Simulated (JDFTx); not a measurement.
## BaC2: 7 runs along one coordinate

System: BaC2 (3 atoms in the cell).
Method: Kohn-Sham DFT of a periodic cell, PBEsol, PseudoDojo-SR-PBEsol-0.4.1-standard, no spin polarisation (JDFTx 1.7.0 (patched build)).

The 7 runs differ only in the geometry, by an even scaling of the cell at fixed fractional positions. The structure derives from a Materials Project entry.

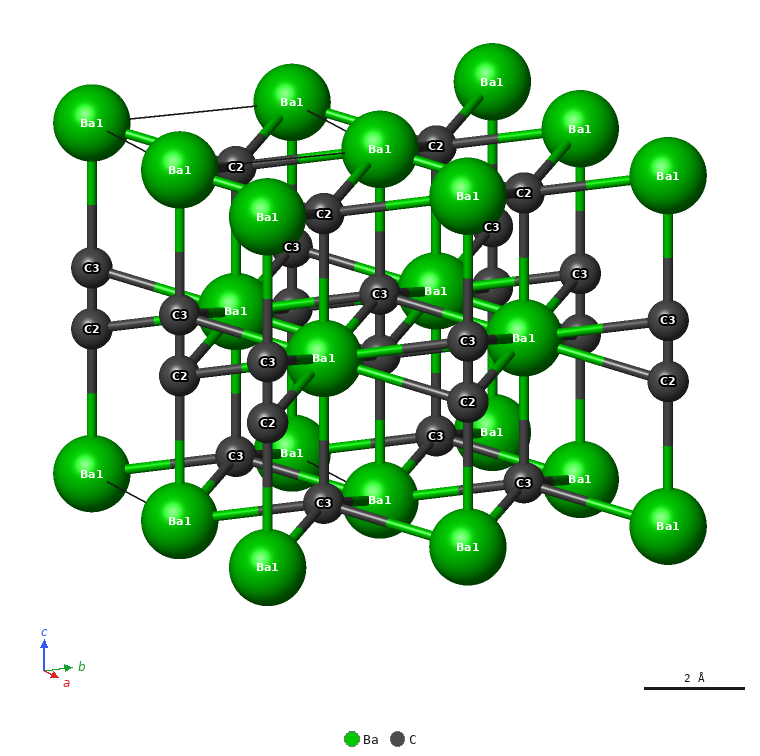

Figure 1. The structure of run 4 (ball-and-stick view of the cell 2 times as large as that of the calculation, set on its symmetry axes, repeated 2 × 2 × 1, seen slightly off an axis; atoms are numbered from 1 in the order of the input). An atom can appear more than once, as a periodic image.

### Input of run 4
```
lattice \
   -4.1640511999     4.1640511999     4.1640511999 \
    4.1640511999    -4.1640511999     4.1640511999 \
    6.8681963719     6.8681963719    -6.8681963719
coords-type Lattice
ion Ba     0.0000000000     0.0000000000     0.0000000000 1
ion C      0.4129920000     0.4129920000     0.0000000000 1
ion C      0.5870080000     0.5870080000     0.0000000000 1

ion-species pseudo/Ba.upf
ion-species pseudo/C.upf
elec-cutoff 41 328
elec-ex-corr gga-PBEsol
kpoint-folding 9 9 9
elec-smearing Fermi 0.0018374661
elec-n-bands 15
electronic-SCF nIterations 100 energyDiffThreshold 1e-09
electronic-minimize nIterations 30 energyDiffThreshold 1e-7
forces-output-coords Cartesian

dump-name run.$VAR
dump End Ecomponents EigStats BandEigs Kpoints Forces Stress
```

Command:
```bash
jdftx -c 1 -i BaC2.in -o BaC2.out
```

Run 3 differs from it as follows:
```diff
-   -4.1640511999     4.1640511999     4.1640511999 \
-    4.1640511999    -4.1640511999     4.1640511999 \
-    6.8681963719     6.8681963719    -6.8681963719
+   -4.1361037053     4.1361037053     4.1361037053 \
+    4.1361037053    -4.1361037053     4.1361037053 \
+    6.8220997052     6.8220997052    -6.8220997052
```

### Results, with one run withheld

| run | volume per atom (Å³) | free energy per atom, from the lowest run given (meV) | pressure (GPa) | gap on the mesh (eV) |
| --- | --- | --- | --- | --- |
| 1 | 22.118 | 4.64 | 2.35 | 1.40 |
| 2 | 22.589 | 0.00 | 0.76 | 1.45 |
| 3 | 23.059 | ? | ? | ? |
| 4 | 23.530 | 3.58 | −1.96 | 1.56 |
| 5 | 24.000 | 10.97 | −3.13 | 1.60 |
| 6 | 24.471 | 21.62 | −4.18 | 1.64 |
| 7 | 24.942 | 35.19 | −5.12 | 1.68 |

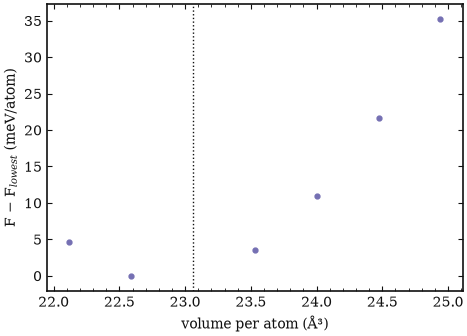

Figure 2. Free energy per atom of the runs given; the dotted line marks run 3.

Fit the runs given and predict run 3.

A cubic polynomial in V^(−2/3) (the Birch–Murnaghan form), fitted to the 6 runs given, misses them by at most 0.01 meV per atom. With x = V^(−2/3) − 0.12163 Å⁻², it reads F = 4.1344 − 3702.7 x + 7.1795e+05 x² + 2.352e+05 x³ (meV per atom). At run 3 it gives −0.21 meV per atom, and the run itself gives −0.21. The slope of the fit gives a pressure −dF/dV of −0.63 GPa there, and the run prints −0.67 GPa. The fit has its minimum at 22.845 Å³ per atom, where V d²F/dV² gives 69.2 GPa. Cell shape and fractional positions are held, so this is the stiffness under even scaling; the relaxed bulk modulus wasn't computed. The gap on the mesh goes, without turning, from 1.40 eV in run 1 to 1.68 eV in run 7; run 3 has 1.51 eV. These are gaps of this functional on this mesh, which can miss the band edges; they aren't the measured gap.

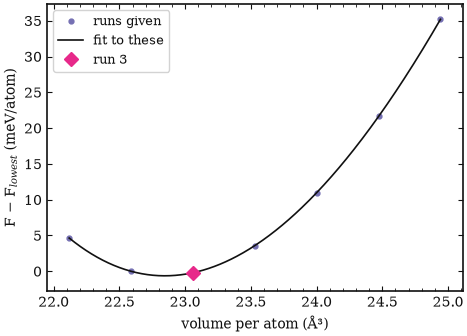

Figure 3. The fit and the withheld run.

### Some lines of the output (run 3)
```
[...]
unit cell volume = 466.832
     Etot =      -37.1414403537297488
        F =      -37.1414403546930671
	HOMO-LUMO gap: +0.055388
	Optical gap  : +0.083390 at state 4 ( [ +0.000000 +0.000000 +0.444444 ] spin 0 )
```

Cost: 7 timed runs behind this (PBEsol equation of state; inputs of 3 atoms) needed 5.6 to 6.8 min of wall time each (median 6.7 min), on one thread of Arm Neoverse V2. The hosts were shared with other jobs.
